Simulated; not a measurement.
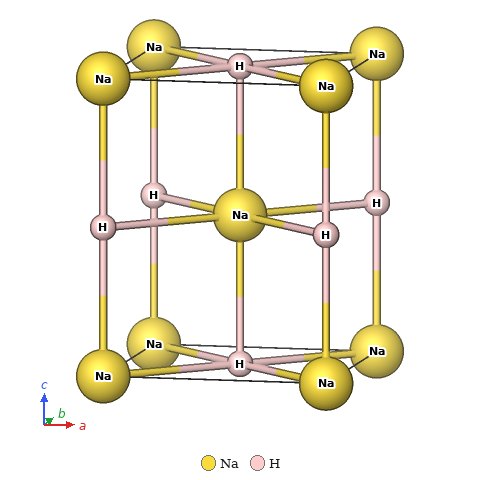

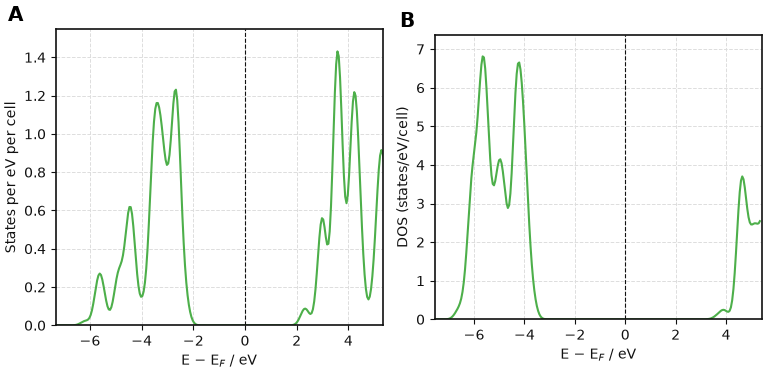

The first picture shows a structure, the second two computed total densities of states of different materials (energies from the Fermi level, put mid-gap where there is a gap; curves built from the levels of the k mesh are broadened by Gaussians of 0.3 to 0.4 eV). The structure was calculated with DFT, HSE06, plane waves, PAW, no spin polarisation.

Question: Which plot belongs to the structure shown?

Answer: A. The structure is NaH, space group I4/mmm, 2 atoms in the cell, rocksalt type, epitaxial (xy) strain +5.0%, and the calculation gives a gap of 4.6 eV. The other plot: B is SrCl₂, space group Fm-3m (No. 225), 3 atoms in the cell (PBE0, gap 7.3 eV).

Wall times: HSE06 single point (2 atoms), 17 s on 2 threads of Arm Neoverse V1; PBE0 single point (3 atoms), 27 s on 2 threads of Arm Neoverse V2. This isn't a like-for-like benchmark. The hosts were shared with other jobs. The program was a development build.
